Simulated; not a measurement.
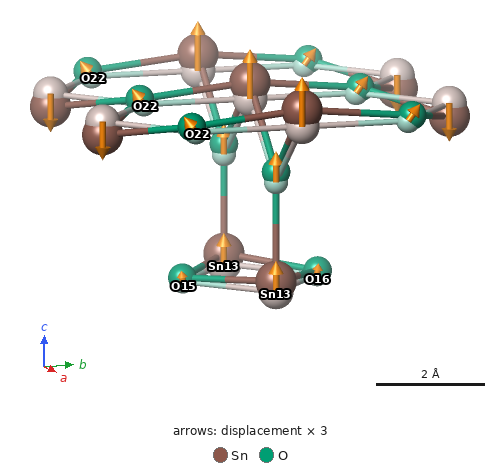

A relaxation of a slab of composition Sn4O7 (cut from the P4_2/mnm phase). The starting structure is drawn faded, the final one solid; orange arrows show the displacements, 3 times their true length.

A ball-and-stick model of the atoms within 4.2 Å of the atom that moves most (axes of the 2 × 1 repeat of the cell, outlined in the plane, without the vacuum), seen slightly off an axis.

Case: (1 1 0) slab, atoms relaxed. The slab is the (1 1 0) face of SnO2.

Computed with an electronic-structure code, DFT PBEsol, scalar-relativistic, plane waves, PAW. Set-up: plane-wave cutoff 420 eV; k-point mesh 8 × 4 × 1; occupations gaussian; smearing width 0.05 eV; no spin polarisation; dipole correction; atoms relaxed in a fixed cell; force threshold 0.02 eV/Å; at most 60 steps.

What did the optimiser do to the structure, and how much energy did it gain?

The largest moves relative to the structure's centre, 0.31 Å, are those of Sn atoms. By element the largest moves are Sn 0.31 Å, O 0.19 Å. The cell doesn't change. Near-neighbour distances that change, for instance: O–Sn 2.066 → 2.153 Å, O–Sn 2.070 → 2.051 Å, O–Sn 2.070 → 2.080 Å. Bond angles that change, for instance: O–Sn–O 180.0° → 168.8°, O–Sn–O 101.7° → 96.9°, Sn–O–Sn 101.7° → 96.9°. After 6 geometry steps the energy has fallen by 0.953 eV per cell of the calculation. Largest force component: 1.7 eV/Å at the start, 0.01 eV/Å at the end.

The PBEsol relaxation behind this (22 atoms in its input) needed 2.6 min of wall time on 2 threads of AMD EPYC 9R45 (Zen 5), with a peak memory of 1.5 GiB. The command was `dft run input.yaml --threads 2 --pin off --max-ram 5120MiB --backend cpu --events-out ev --progress --plain --runs-dir out`. The host was shared with other jobs. The program was a development build.
